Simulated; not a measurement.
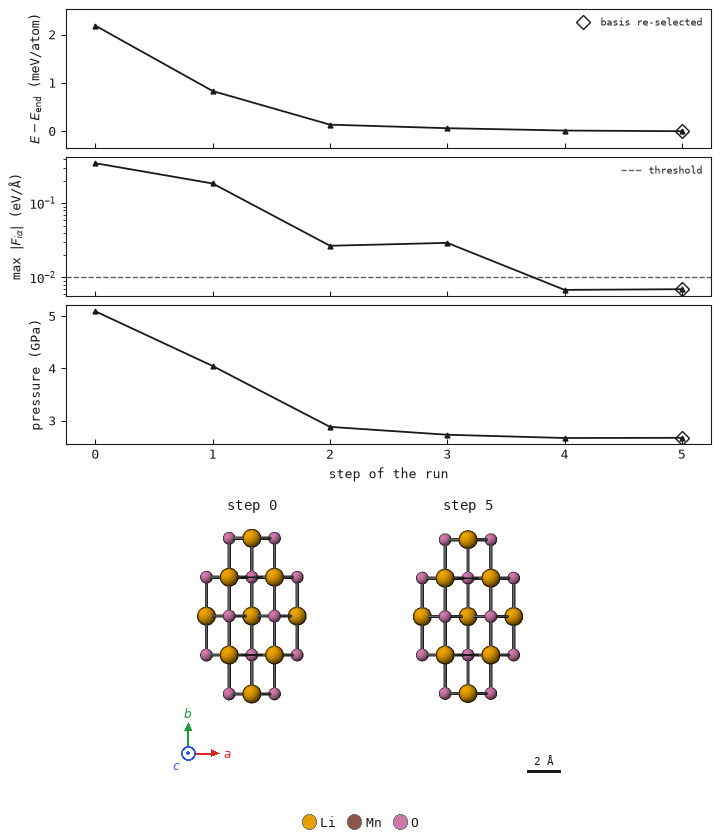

First and last geometry of a relaxation of crystalline LiMnO2 (set up in Pmmn), with the history of the run. A ball-and-stick model of the cell of the calculation, seen along the c axis.

Case: volume × 0.97, shape and atoms relaxed.

These are results of an electronic-structure code, DFT PBE, scalar-relativistic, plane waves, PAW, not measurements.

The input:
```yaml
crystal:
  lattice:
    - [2.7798052561, 0.0, 0.0]
    - [0.0, 4.7718666537, 0.0]
    - [0.0, 0.0, 5.6587014053]
  atoms:
    - { symbol: Li, position: [0.0, 0.0, 0.1223684195] }
    - { symbol: Li, position: [0.5, 0.5, 0.8776315805] }
    - { symbol: Mn, position: [0.0, 0.0, 0.6354025487], spin: 3.44 }
    - { symbol: Mn, position: [0.5, 0.5, 0.3645974513], spin: 3.44 }
    - { symbol: O, position: [0.0, 0.5, 0.1393865543] }
    - { symbol: O, position: [0.5, 0.0, 0.8606134457] }
    - { symbol: O, position: [0.0, 0.5, 0.5998848446], spin: 0.17 }
    - { symbol: O, position: [0.5, 0.0, 0.4001151554], spin: 0.17 }
basis:
  ecutwfc: 420
kpoints:
  mp_grid: { grid: [12, 8, 6] }
hamiltonian:
  xc: pbe
scf:
  occupations: { method: gaussian, width: 0.01 }
output:
  forces: true
  stress: true
  eigenvalues: true
  populations: true
magnetization:
  spin_polarized: true
relax:
  adjacent_minimum: "off"
  f_tol: 0.01
  max_steps: 30
  cell: { stress_tol: 0.1, fix: [volume] }
```

Command:
```bash
dft run input.yaml --threads 2 --pin off --max-ram 5120MiB --backend cpu --events-out ev --progress --plain --runs-dir out
```

> What do the curves and the structures tell?

It converged. The largest moves relative to the cell, 0.013 Å, are those of O5 and O6. O5 goes along −c. By element the largest moves are O 0.013 Å, Mn 0.009 Å, Li 0.002 Å. The drawn cell changes at constant volume: a 2.780 → 2.801 Å (+0.8 %), b 4.772 → 4.714 Å (−1.2 %), c 5.659 → 5.685 Å (+0.5 %). Among the contacts that change: Li1–O5 2.388 → 2.358 Å, Mn3–O7 2.394 → 2.366 Å, Mn3–Mn3 2.780 → 2.801 Å, Mn3–O8 1.925 → 1.946 Å. The space group stays Pmmn (No. 59). After 4 accepted moves (5 points after the start) the energy has fallen by 2.2 meV per atom. The largest force component goes from 0.35 to 0.0069 eV/Å. The pressure goes from 5.09 to 2.67 GPa. At 1 point the geometry stayed and the basis and grid were re-selected for the new cell (energy shift of less than 0.05 meV per atom at most each time). The run may lie on a higher electronic state than the lowest, so the end point isn't shown to be the ground-state structure. Cost: 3.2 min on 2 threads of Arm Neoverse V1 (shared host), peak memory 0.85 GiB.
